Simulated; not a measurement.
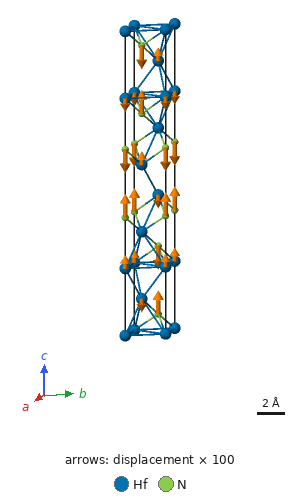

This is a relaxation of solid Hf3N2 (set up in R-3m). The starting structure is drawn; orange arrows show the displacements (the part carried along by the change of the cell is left out), magnified 100 times.

Style: ball-and-stick. Shown: the conventional cell (3 times the calculation's cell), slightly off an axis. Lengths and directions refer to the drawn axes.

Case: relaxed functional: PBEsol.

Computed with DFT PBEsol, scalar-relativistic, plane waves, PAW.

Input file:
```yaml
crystal:
  lattice:
    - [1.5994260774, 0.9234290764, 7.7548432223]
    - [-1.5994260774, 0.9234290764, 7.7548432223]
    - [0.0, -1.8468581527, 7.7548432223]
  atoms:
    - { symbol: Hf, position: [0.77941866, 0.77941866, 0.77941866] }
    - { symbol: Hf, position: [0.22058134, 0.22058134, 0.22058134] }
    - { symbol: Hf, position: [0.0, 0.0, 0.0] }
    - { symbol: "N", position: [0.61191553, 0.61191553, 0.61191553] }
    - { symbol: "N", position: [0.38808447, 0.38808447, 0.38808447] }
basis:
  ecutwfc: 420
kpoints:
  mp_grid: { grid: [12, 12, 12] }
hamiltonian:
  xc: pbesol
scf:
  occupations: { method: gaussian, width: 0.1 }
output:
  forces: true
  stress: true
  eigenvalues: true
relax:
  adjacent_minimum: "off"
  f_tol: 0.01
  max_steps: 60
  cell: { stress_tol: 0.05 }
```

Command:
```bash
dft run input.yaml --threads 1 --pin off --max-ram 2560MiB --backend cpu --events-out ev --progress --plain --runs-dir out
```

What happened in the run?

Answer. After 4 accepted moves (6 points after the start) the energy has fallen by 11.6 meV per cell of the calculation. The largest force component goes from 0.23 to 0.0007 eV/Å. The pressure goes from −2.17 to −0.01 GPa. The line search rejected the trial step at point 1 of the run, counted from 0. The SCF was repeated once at an unchanged geometry on a basis and grid sized afresh for the cell, which shifted the energy by 1.4 meV per cell of the calculation at most. The largest moves relative to the cell, 0.018 Å, are those of N4 and N5. N5 goes along +c. By element the largest moves are N 0.018 Å, Hf 0.010 Å. The drawn cell changes as follows: a = b 3.199 → 3.193 Å (−0.2 %), c 23.265 → 23.125 Å (−0.6 %); the volume changes by −0.9 %. Among the contacts that change: Hf1–N5 2.287 → 2.263 Å, Hf1–Hf3 3.208 → 3.185 Å, Hf1–Hf1 3.199 → 3.193 Å. The space group stays R-3m (No. 166). Cost: 9.4 min on 1 thread of Intel(R) Xeon(R) Processor @ 2.50GHz (Skylake/Cascade Lake), with other jobs on the host, peak memory 0.76 GiB.
